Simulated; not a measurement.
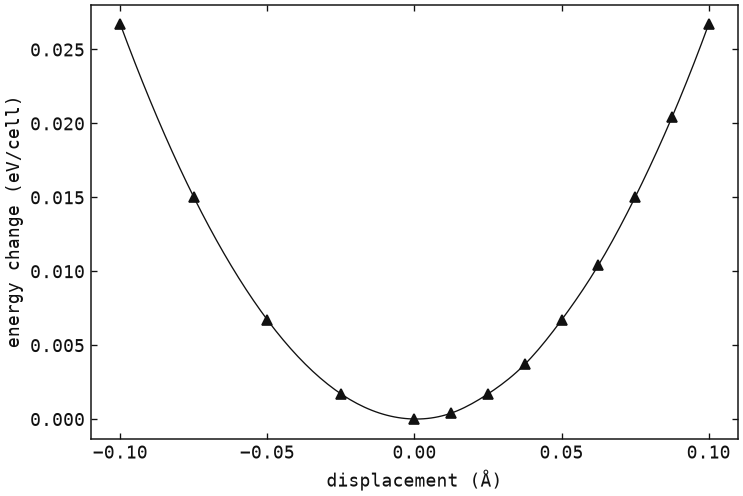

The figure shows the energy change against displacement for CdF₂, space group Fm-3m (No. 225).

Starting cell:
```
CELL_PARAMETERS angstrom
0.00000 2.69400 2.69400
2.69400 0.00000 2.69400
2.69400 2.69400 0.00000
ATOMIC_POSITIONS crystal
Cd 0.00000 0.00000 0.00000
F 0.25000 0.25000 0.25000
F 0.75000 0.75000 0.75000
```

Computed with an electronic-structure code: all atoms of one element of a crystal moved along a line, all else fixed, by plane-wave density functional theory with PAW datasets, free energies less that of the undisturbed cell, pressure positive in compression; scalar-relativistic. Level: PBE, no spin polarisation.

- wave cutoff: 420 eV
- k mesh: 8×8×8
- occupations: Gaussian
- smearing width: 0.05 eV
- k shift: (0, 0, 0) (mesh steps)
- start: as given
- moved element: Cd
- direction: (0, 1, 0) (Cartesian unit vector)

The points at displacement −0.075, −0.025, 0.05 and 0.1 follow from computed ones by symmetry.

From this curve and the settings, what does the calculation give for the force along the direction (sum over moved atoms), pressure and gap on the k mesh at the same points?

The force along the direction (sum over moved atoms) falls from 0.53 eV/Å at displacement −0.1000 Å to −0.53 eV/Å at 0.1000 Å, and changes sign near 0.000 Å. The pressure goes from 6.001 GPa at displacement −0.1000 Å to 6.001 GPa at 0.1000 Å, not monotonically, with a low of 5.456 GPa at 0.0000 Å. The gap on the k mesh stays open and runs from 3.095 eV at displacement −0.1000 Å to 3.095 eV at 0.1000 Å, with its largest value, 3.101 eV, at 0.0000 Å.

```json
{"displacement (Å)": "-0.1000", "force along the direction (sum over moved atoms) (eV/Å)": "0.53", "pressure (GPa)": "6.001", "gap on the k mesh (eV)": "3.095"}
{"displacement (Å)": "-0.0750", "force along the direction (sum over moved atoms) (eV/Å)": "0.40", "pressure (GPa)": "5.763", "gap on the k mesh (eV)": "3.097"}
{"displacement (Å)": "-0.0500", "force along the direction (sum over moved atoms) (eV/Å)": "0.27", "pressure (GPa)": "5.593", "gap on the k mesh (eV)": "3.099"}
{"displacement (Å)": "-0.0250", "force along the direction (sum over moved atoms) (eV/Å)": "0.13", "pressure (GPa)": "5.490", "gap on the k mesh (eV)": "3.100"}
{"displacement (Å)": "0.0000", "force along the direction (sum over moved atoms) (eV/Å)": "0.00", "pressure (GPa)": "5.456", "gap on the k mesh (eV)": "3.101"}
{"displacement (Å)": "0.0125", "force along the direction (sum over moved atoms) (eV/Å)": "-0.07", "pressure (GPa)": "5.465", "gap on the k mesh (eV)": "3.101"}
{"displacement (Å)": "0.0250", "force along the direction (sum over moved atoms) (eV/Å)": "-0.13", "pressure (GPa)": "5.490", "gap on the k mesh (eV)": "3.100"}
{"displacement (Å)": "0.0375", "force along the direction (sum over moved atoms) (eV/Å)": "-0.20", "pressure (GPa)": "5.533", "gap on the k mesh (eV)": "3.100"}
{"displacement (Å)": "0.0500", "force along the direction (sum over moved atoms) (eV/Å)": "-0.27", "pressure (GPa)": "5.593", "gap on the k mesh (eV)": "3.099"}
{"displacement (Å)": "0.0625", "force along the direction (sum over moved atoms) (eV/Å)": "-0.33", "pressure (GPa)": "5.669", "gap on the k mesh (eV)": "3.098"}
{"displacement (Å)": "0.0750", "force along the direction (sum over moved atoms) (eV/Å)": "-0.40", "pressure (GPa)": "5.763", "gap on the k mesh (eV)": "3.097"}
{"displacement (Å)": "0.0875", "force along the direction (sum over moved atoms) (eV/Å)": "-0.47", "pressure (GPa)": "5.874", "gap on the k mesh (eV)": "3.096"}
{"displacement (Å)": "0.1000", "force along the direction (sum over moved atoms) (eV/Å)": "-0.53", "pressure (GPa)": "6.001", "gap on the k mesh (eV)": "3.095"}
```

Limits of the calculation: reference crystal is not relaxed.

Run times: 9 of the runs behind this (PBE single point; inputs of 3 atoms) took 1.8 to 4.2 s of wall time each (median 4.1 s), on one thread of Arm Neoverse V1. Launch command: `dft run input.yaml --threads 1 --pin off --max-ram 2560MiB --backend cpu --events-out ev --progress --plain --runs-dir out`. The hosts were shared, so the times are rough. The program was a development build.
